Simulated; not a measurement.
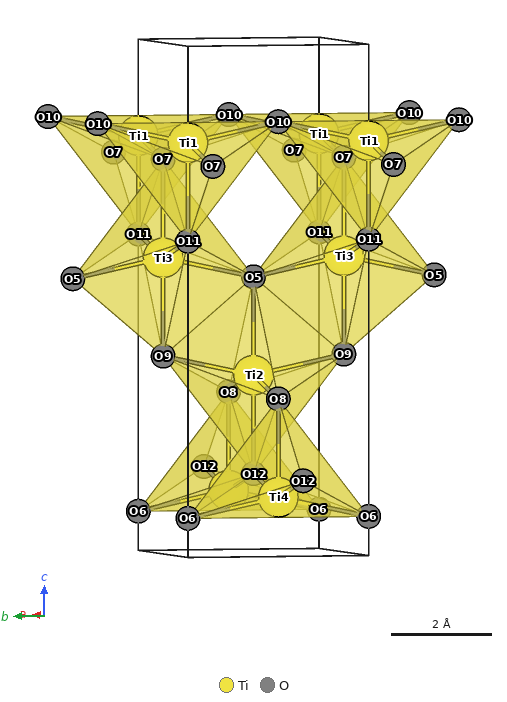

Figure 1. The structure as given in the input (polyhedral view of the cell of the calculation, seen at an oblique angle; polyhedra are completed across the faces of the cell; atoms are numbered from 1 in the order of the input). An atom can appear more than once, as a periodic image.

**Two runs on TiO₂**

System: TiO₂ (Pmma, 12 atoms in the cell).
Method of run 1: DFT PBEsol, scalar-relativistic, plane waves, PAW, no spin polarisation.

The structure derives from an entry of the Crystallography Open Database. Text and figures count atoms from 1; the logs count them from 0 in places.

### Input file, run 1
```yaml
crystal:
  lattice:
    - [-3.770669043, 0.0, 0.0]
    - [0.0, -3.770669043, 0.0]
    - [0.0, 0.0, 10.2963353711]
  atoms:
    - { symbol: Ti, position: [0.0, 0.0, 0.8112637311] }
    - { symbol: Ti, position: [0.5, 0.5, 0.3476844562] }
    - { symbol: Ti, position: [0.5, 0.0, 0.5794740936] }
    - { symbol: Ti, position: [0.0, 0.5, 0.1158948187] }
    - { symbol: O, position: [0.5, 0.5, 0.540180805] }
    - { symbol: O, position: [1.0, 1.0, 0.0766015301] }
    - { symbol: O, position: [0.5, 0.0, 0.7719704424] }
    - { symbol: O, position: [1.0, 0.5, 0.3083911675] }
    - { symbol: O, position: [0.5, 0.0, 0.3869777448] }
    - { symbol: O, position: [0.0, 0.5, 0.8505570197] }
    - { symbol: O, position: [0.0, 0.0, 0.6187673823] }
    - { symbol: O, position: [0.5, 0.5, 0.1551881074] }
basis:
  ecutwfc: 420
kpoints:
  mp_grid: { grid: [7, 7, 3] }
hamiltonian:
  xc: pbesol
scf:
  occupations: { method: gaussian, width: 0.05 }
output:
  forces: true
  stress: true
  eigenvalues: true
```

Command:
```bash
dft run input.yaml --threads 2 --pin off --max-ram 5120MiB --backend cpu --events-out ev --progress --plain --runs-dir out
```

Hardware: 2 threads of Intel Xeon @ 2.60GHz (Ice Lake), 24 GiB of memory available, shared host.

### Output, shortened to warnings, some set-up lines, iterations and results (run 1)
```
Basis set: ecut = 420 eV, 2867 PW (Γ), exchange–correlation on 54×54×144 points (8 copies of the dense FFT grid, shifted against one another)
Symmetry: 8 space group operations
k-points: 32 of 147
Initial density: superposition of atomic densities (neutral atoms: chi_scale 0, normalization atom), corrected by the library's trained network
[...]
SCF iter   1: F=—  HF=-14398.236131 eV  |F-HF|=—  |Δ(HF+E_count)|=         —  Δρ=1.64e-2  dr2=3.16e-1  ethr=1.77e-3  ⟨swp⟩=4.9  Hψ=7321  notcnv=0  defer=2
SCF iter   2: F=—  HF=-14398.183027 eV  |F-HF|=—  |Δ(HF+E_count)|=   5.31e-2  Δρ=8.05e-3  dr2=8.85e-2  ethr=3.29e-4  ⟨swp⟩=2.1  Hψ=3370  notcnv=0  defer=175
SCF iter   3: F=—  HF=-14398.168232 eV  |F-HF|=—  |Δ(HF+E_count)|=   1.48e-2  Δρ=2.56e-3  dr2=7.51e-3  ethr=9.22e-5  ⟨swp⟩=2.0  Hψ=2714  notcnv=0  defer=79
SCF iter   4: F=—  HF=-14398.167351 eV  |F-HF|=—  |Δ(HF+E_count)|=   8.81e-4  Δρ=8.82e-4  dr2=1.07e-3  ethr=7.83e-6  ⟨swp⟩=2.7  Hψ=3365  notcnv=0  defer=79
SCF iter   5: F=—  HF=-14398.167446 eV  |F-HF|=—  |Δ(HF+E_count)|=   9.52e-5  Δρ=5.07e-4  dr2=3.89e-4  ethr=1.11e-6  ⟨swp⟩=2.0  Hψ=2637  notcnv=0  defer=79
SCF iter   6: F=—  HF=-14398.167511 eV  |F-HF|=—  |Δ(HF+E_count)|=   6.49e-5  Δρ=1.17e-4  dr2=2.56e-5  ethr=4.05e-7  ⟨swp⟩=2.0  Hψ=2577  notcnv=0  defer=79
SCF iter   7: F=—  HF=-14398.167546 eV  |F-HF|=—  |Δ(HF+E_count)|=   3.50e-5  Δρ=6.29e-5  dr2=5.03e-6  ethr=2.66e-8  ⟨swp⟩=2.1  Hψ=2860  notcnv=0  defer=79
SCF iter   8: F=—  HF=-14398.167547 eV  |F-HF|=—  |Δ(HF+E_count)|=   1.46e-6  Δρ=2.75e-5  dr2=9.71e-7  ethr=5.24e-9  ⟨swp⟩=2.1  Hψ=2698  notcnv=0  defer=79
SCF iter   9: F=—  HF=-14398.167548 eV  |F-HF|=—  |Δ(HF+E_count)|=   2.87e-7  Δρ=1.29e-5  dr2=2.96e-7  ethr=1.01e-9  ⟨swp⟩=2.0  Hψ=2751  notcnv=0  defer=79
SCF iter  10: F=-14398.167548 eV  HF=-14398.167548 eV  |F-HF|=1.43e-8  |Δ(HF+E_count)|=   1.23e-7  Δρ=4.15e-6  dr2=3.61e-8  ethr=1.04e-10  ⟨swp⟩=8.5  Hψ=6656  notcnv=0
SCF 1 converged in 10 iterations: F = -14398.167548 eV  dr2 = 3.61e-8
SCF converged after 10 iterations
Free energy (F): -14398.167548 eV
Harris-Foulkes:  -14398.167548 eV  (|F-HF|=1.43e-8)
Internal energy: -14398.167548 eV  (E = F + TS)
E sigma→0 (E₀):  -14398.167548 eV
Fermi energy:    7.479265 eV
--- Per-component energies (eV) ---
  E_band       = -1000.882416
  E_kinetic    = 2478.867467
  E_local      = -7815.801970  (includes V_loc(G=0)·N_el)
  E_nonlocal   = 401.245562
  E_hartree    = 3059.332579
  E_xc         = -970.262806
  E_vxc        = -1234.703700  (∫ρ·V_xc dr)
  E_paw        = -5296.917608  (= ΣΔE_a)
  E_vpaw       = -949.181671  (= ΣTr[D̂ρ^β])
  E_aug_tail   = 0.019961  (compensation charges beyond the density's cutoff)
  E_ewald      = -6255.490574
  E_core_change = 0.839841  (= ΣΔE_core)
  E_smearing   = -0.000000  (= −TS)
  E_closure    = -0.000000  (closes the sum)
  Σ components = -14398.167548   (vs F -14398.167548, Δ=0.00e0)
--- Forces (eV/Å), atoms counted from 1 ---
  atom   1  Ti     0.00000000     0.00000000    -0.13865562
  atom   2  Ti     0.00000000     0.00000000    -0.16396591
  atom   3  Ti     0.00000000     0.00000000     0.16396591
  atom   4  Ti     0.00000000     0.00000000     0.13865562
  atom   5  O      0.00000000     0.00000000    -0.10748111
  atom   6  O      0.00000000     0.00000000    -0.92356039
  atom   7  O      0.00000000     0.00000000     0.02370373
  atom   8  O      0.00000000     0.00000000    -0.55624355
  atom   9  O      0.00000000     0.00000000     0.10748111
  atom  10  O      0.00000000     0.00000000     0.92356039
  atom  11  O      0.00000000     0.00000000     0.55624355
  atom  12  O      0.00000000     0.00000000    -0.02370373
  max |Σ_I F_I| component: 2.08e-16 eV/Å
--- Stress (GPa, compression-positive) ---
        0.294253       0.000000       0.000000
        0.000000     -11.964050       0.000000
        0.000000       0.000000      -7.831739
  P = ⅓ Tr σ = -6.5005 GPa (-65.005 kbar)
```

For run 2 the input was changed thus:
```diff
+  symmetry: { detect: false }
-  mp_grid: { grid: [7, 7, 3] }
+  mp_grid: { grid: [5, 5, 2] }
+  convergence: { dr2_threshold: 0.0001 }
```

How does run 2 compare with run 1?

The free energy of run 2 is 0.25 meV per atom higher, which comes mainly from the change of mesh; a solver setting shouldn't move a converged energy. The SCF takes 6 iterations against 10. The irreducible k-points go from 32 to 26.

### Output, shortened to warnings, some set-up lines, iterations and results (run 2)
```
Warning: scf.convergence.dr2_threshold = 1e-4 eV is looser than this run's default, which is 1e-7 eV or tighter. The error in the forces grows as the threshold's square root, so leave the key out unless less accurate forces are enough
Warning: output.stress: scf.convergence.dr2_threshold = 1e-4 eV is looser than the 1.2e-9 eV advised for a printed stress (1e-10 eV for each atom of the cell: 12). What an SCF threshold leaves in a stress goes as its square root, and in the free energy as the threshold itself, and one threshold admits the most on a small cell: of the crystals measured, under no hybrid functional and no lock of …
Basis set: ecut = 420 eV, 2867 PW (Γ), exchange–correlation on 54×54×144 points (8 copies of the dense FFT grid, shifted against one another)
Symmetry: 1 space group operations
k-points: 26 of 50 (time reversal used)
Initial density: superposition of atomic densities (neutral atoms: chi_scale 0, normalization atom), corrected by the library's trained network
[...]
SCF iter   1: F=—  HF=-14398.232539 eV  |F-HF|=—  |Δ(HF+E_count)|=         —  Δρ=1.63e-2  dr2=3.11e-1  ethr=1.77e-3  ⟨swp⟩=4.9  Hψ=5936  notcnv=0  defer=2
SCF iter   2: F=—  HF=-14398.179677 eV  |F-HF|=—  |Δ(HF+E_count)|=   5.29e-2  Δρ=7.93e-3  dr2=8.59e-2  ethr=3.24e-4  ⟨swp⟩=2.0  Hψ=2756  notcnv=0  defer=145
SCF iter   3: F=—  HF=-14398.165272 eV  |F-HF|=—  |Δ(HF+E_count)|=   1.44e-2  Δρ=2.56e-3  dr2=7.50e-3  ethr=8.95e-5  ⟨swp⟩=2.0  Hψ=2202  notcnv=0  defer=67
SCF iter   4: F=—  HF=-14398.164415 eV  |F-HF|=—  |Δ(HF+E_count)|=   8.57e-4  Δρ=8.78e-4  dr2=1.07e-3  ethr=7.81e-6  ⟨swp⟩=2.6  Hψ=2716  notcnv=0  defer=67
SCF iter   5: F=—  HF=-14398.164515 eV  |F-HF|=—  |Δ(HF+E_count)|=   1.00e-4  Δρ=5.11e-4  dr2=3.95e-4  ethr=1.11e-6  ⟨swp⟩=2.0  Hψ=2129  notcnv=0  defer=67
SCF iter   6: F=-14398.164603 eV  HF=-14398.164576 eV  |F-HF|=2.70e-5  |Δ(HF+E_count)|=   6.12e-5  Δρ=1.19e-4  dr2=2.62e-5  ethr=1.04e-7  ⟨swp⟩=7.7  Hψ=5979  notcnv=0
SCF 1 converged in 6 iterations: F = -14398.164603 eV  dr2 = 2.62e-5
SCF converged after 6 iterations
Free energy (F): -14398.164603 eV
Harris-Foulkes:  -14398.164576 eV  (|F-HF|=2.70e-5)
Internal energy: -14398.164603 eV  (E = F + TS)
E sigma→0 (E₀):  -14398.164603 eV
Fermi energy:    7.466456 eV
--- Per-component energies (eV) ---
  E_band       = -1000.694099
  E_kinetic    = 2478.833354
  E_local      = -7815.632108  (includes V_loc(G=0)·N_el)
  E_nonlocal   = 401.226370
  E_hartree    = 3059.201595
  E_xc         = -970.261619
  E_vxc        = -1234.702281  (∫ρ·V_xc dr)
  E_paw        = -5296.901424  (= ΣΔE_a)
  E_vpaw       = -949.135935  (= ΣTr[D̂ρ^β])
  E_aug_tail   = 0.019962  (compensation charges beyond the density's cutoff)
  E_ewald      = -6255.490574
  E_core_change = 0.839841  (= ΣΔE_core)
  E_smearing   = -0.000000  (= −TS)
  E_closure    = -0.000000  (closes the sum)
  Σ components = -14398.164603   (vs F -14398.164603, Δ=0.00e0)
--- Forces (eV/Å), atoms counted from 1 ---
  atom   1  Ti    -0.00000011     0.00000005    -0.13558641
  atom   2  Ti     0.00000045    -0.00000028    -0.16487332
  atom   3  Ti     0.00000004     0.00000005     0.16488609
  atom   4  Ti     0.00000038     0.00000047     0.13556640
  atom   5  O     -0.00000000    -0.00000003    -0.11020254
  atom   6  O      0.00000005    -0.00000008    -0.92055270
  atom   7  O     -0.00000006     0.00000010     0.01889079
  atom   8  O      0.00000007     0.00000018    -0.56165415
  atom   9  O     -0.00000010     0.00000016     0.11018666
  atom  10  O      0.00000011    -0.00000007     0.92055473
  atom  11  O     -0.00000005    -0.00000006     0.56166424
  atom  12  O      0.00000007     0.00000003    -0.01888045
  max |Σ_I F_I| component: 8.42e-7 eV/Å
--- Stress (GPa, compression-positive) ---
        0.311137      -0.000000       0.000000
       -0.000000     -11.945616       0.000000
        0.000000       0.000000      -7.849364
  P = ⅓ Tr σ = -6.4946 GPa (-64.946 kbar)
```

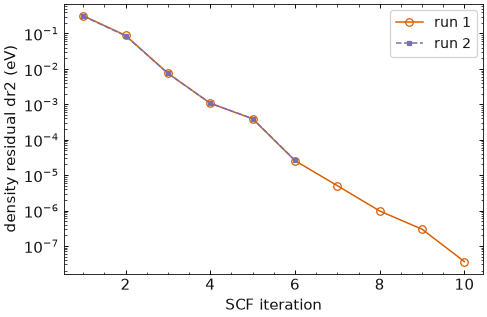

Figure 2. Convergence of the two runs: density residual dr2 against the SCF iteration. Run 1 takes 10 iterations in all, and run 2 takes 6.

### The two runs side by side

| quantity | run 1 | run 2 |
| --- | --- | --- |
| outcome | converged | converged |
| free energy per atom (eV) | −1199.8473 | −1199.8471 |
| gap on the mesh (eV) | 1.74 | 1.77 |
| pressure (GPa) | −6.50 | −6.49 |
| largest force (eV/Å) | 0.924 | 0.921 |
| SCF iterations | 10 | 6 |
| irreducible k-points | 32 | 26 |
| plane waves at Γ | 2867 | 2867 |
| wall time (shared host) | 7.6 s | 8.4 s |

For run 2: These settings are looser than, or depart from, a standard set-up, so the numbers are not reference values for this system. Warnings: the SCF threshold is loose for the printed forces; the SCF threshold is looser than advised for the printed stress. The mesh needn't hold the band edges, so the true gap of this method can differ.
